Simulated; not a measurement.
Input

```
crystal:
  lattice:
    - [0.0, 0.0, 5.0179604226]
    - [-3.1302455678, 5.4217443637, 0.0]
    - [-3.1302455678, -5.4217443637, 0.0]
  atoms:
    - { symbol: Al, position: [0.9910981938, 0.6592638374, 0.3223658874] }
    - { symbol: Al, position: [0.9910900172, 0.1751937391, 0.8382891403] }
    - { symbol: Al, position: [0.9910903183, 0.6592722409, 0.8382915731] }
    - { symbol: Al, position: [0.5112201253, 0.8410242137, 0.1712150537] }
    - { symbol: Al, position: [0.5112111232, 0.3263381042, 0.1712102063] }
    - { symbol: Al, position: [0.4955600773, 0.8312385232, 0.6663165705] }
    - { symbol: Al, position: [0.5112111296, 0.3263510665, 0.656532053] }
    - { symbol: "N", position: [0.4135739588, 0.1645677951, 0.332985093], spin: 0.5 }
    - { symbol: "N", position: [0.3767303625, 0.6658896382, 0.3356335678] }
    - { symbol: "N", position: [0.3767186341, 0.161917719, 0.8316603731] }
    - { symbol: "N", position: [0.3767283175, 0.6659014569, 0.8316677709] }
    - { symbol: "N", position: [0.8742002551, 0.8091187138, 0.1552601884], spin: 0.5 }
    - { symbol: "N", position: [0.8741822152, 0.3423140326, 0.1552418159], spin: 0.5 }
    - { symbol: "N", position: [0.8763140207, 0.8312362481, 0.6663160066] }
    - { symbol: "N", position: [0.8741901378, 0.3423129577, 0.6884509506], spin: 0.5 }
  host:
    lattice:
      - [3.1302455678, 0.0, 0.0]
      - [-1.5651227839, 2.7108721818, 0.0]
      - [0.0, 0.0, 5.0179604226]
    atoms:
      - { symbol: Al, position: [0.3333333333, 0.6666666667, -0.0007713538] }
      - { symbol: Al, position: [0.6666666667, 0.3333333333, 0.4992286462] }
      - { symbol: "N", position: [0.3333333333, 0.6666666667, 0.3807713538] }
      - { symbol: "N", position: [0.6666666667, 0.3333333333, 0.8807713538] }
total_charge: -3
basis:
  ecutwfc: 420
  xc_grid: 2
kpoints:
  mp_grid: { grid: [2, 2, 2], shift: [0.0, 0.0, 0.0] }
hamiltonian:
  xc: pbe
scf:
  occupations: { method: gaussian, width: 0.01 }
output:
  forces: true
  stress: false
  eigenvalues: true
  populations: true
  charged_corrections:
    defect_position: [0.99922865, 0.16666667, 0.33333333]
    epsilon: [[8.2949, 0.0, 0.0], [0.0, 8.2949, 0.0], [0.0, 0.0, 9.8373]]
  write_density: true
  write_potential: true
  elf: true
  volumetric_format: npy
magnetization:
  spin_polarized: true
relax:
  adjacent_minimum: "off"
  f_tol: 0.025
  max_steps: 45
```

Command:

```sh
dft run input.yaml --threads 2 --pin off --max-ram 5120MiB --backend cpu --events-out ev --progress --plain --runs-dir out
```

The fields are those of the relaxed geometry.

The program warned that a starting moment wasn't kept; spin-polarised, but the moments vanished.

Computed with an electronic-structure code, DFT PBE, scalar-relativistic, plane waves, PAW.

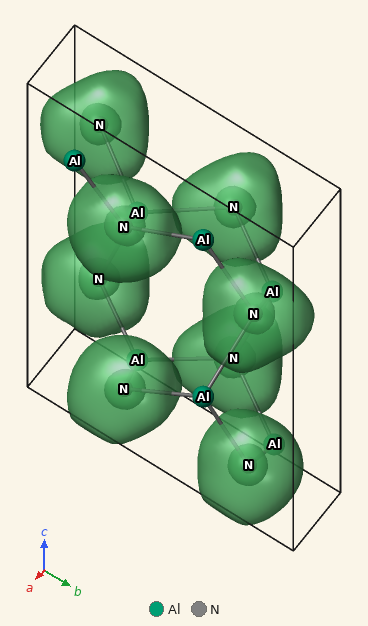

Al7N8 (cell charge −3, with a compensating background) (cell with a defect). Isosurface of the ELF at 0.65 (green), seen slightly off an axis. Only the valence region is drawn (cores and ρ < 0.01 e/Å³ removed). Sticks mark near contacts.

In a PAW calculation such maps are meaningful between the atoms, not at the nuclei.

### Identify the bonds, lone pairs and shells in this picture.

The ELF exceeds this value in eight regions on N in which the atom's valence shell and bonds are merged, counted in one cell of 15 atoms. Any copies at cell faces, edges or corners count once.

Values along some short contacts:
Al–N (1.82 Å): the ELF peaks at about 0.85 in the valence shell of N, 0.7 Å from its nucleus, and is about 0.85 at the midpoint. Al–N (1.89 Å): the ELF peaks at about 0.90 in the valence shell of N, 0.8 Å from its nucleus, and is about 0.85 at the midpoint.

### Does the calculation make it a metal, or give it a gap?

It is gapped, with a Kohn–Sham gap of 2.6 eV on the k-point mesh, an upper bound to the gap of this method.

Cost: the PBE relaxation behind this (15 atoms in its input) took 13 s (wall time) on 2 threads of Intel Xeon at 2.7 GHz, with a peak memory of 0.52 GiB. The machine was shared, and the program was a development build.
